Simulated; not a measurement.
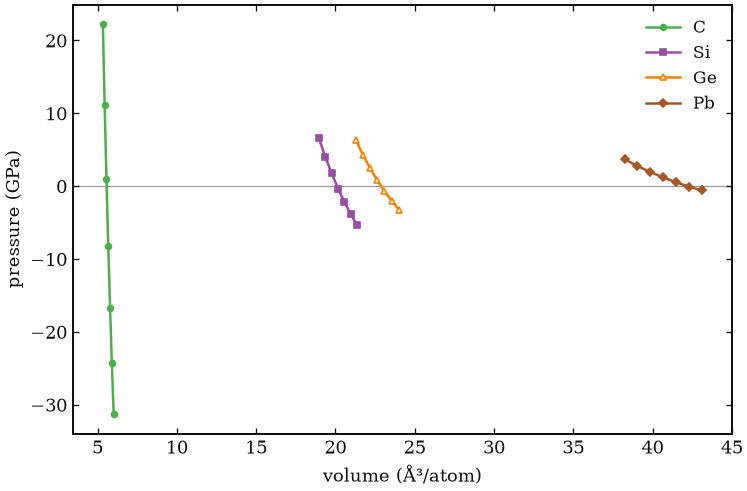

The figure shows the pressure against volume, with one curve for each element, for C, Ge, Pb and Si (all in space group Fd-3m (No. 227)).

Method: plane-wave DFT, no spin polarisation; energies at scaled volumes of the given cell, shape and fractions fixed, counted from the fit's minimum, third-order Birch-Murnaghan fit. Level: PBE0.

```
       setting        value
   occupations  Fermi–Dirac
smearing width      0.05 eV
    potentials   built-in PAW
   wave cutoff       420 eV
density cutoff      1680 eV
```

Settings that differ: C: k mesh 8×8×8; Si: k mesh 6×6×6; Ge: k mesh 6×6×6; Pb: k mesh 4×4×4.

Order the curves by fitted equilibrium volume, smallest first.

C 5.569, Si 20.097, Ge 22.870, Pb 42.203 Å³/atom.

Order the curves by fitted bulk modulus, smallest first.

Pb 29.4, Ge 74.7, Si 99.6, C 470.8 GPa.

For C: what does the pressure do across the range?

It falls from 22.23 GPa at volume 5.3315 Å³/atom to −31.32 GPa at 6.0122 Å³/atom, and changes sign near 5.57 Å³/atom.

For Si: read off the course of the pressure.

It falls from 6.57 GPa at volume 18.95 Å³/atom to −5.40 GPa at 21.37 Å³/atom, and changes sign near 20.10 Å³/atom.

For Ge: what does the pressure do across the range?

It falls from 6.35 GPa at volume 21.28 Å³/atom to −3.22 GPa at 24.00 Å³/atom, and changes sign near 22.87 Å³/atom.

Note: coarse k mesh (Pb); spin-orbit coupling left out, heavy elements (Pb).

Cost: 4 timed runs behind this (PBE0 equation of state; inputs of 2 atoms) needed 77 s to 8.1 min of wall time each, on 2 threads of AMD EPYC 7R13 (Zen 3) or Intel Xeon at 2.5 GHz (Skylake/Cascade Lake). The hosts were shared, and the program was a development build.
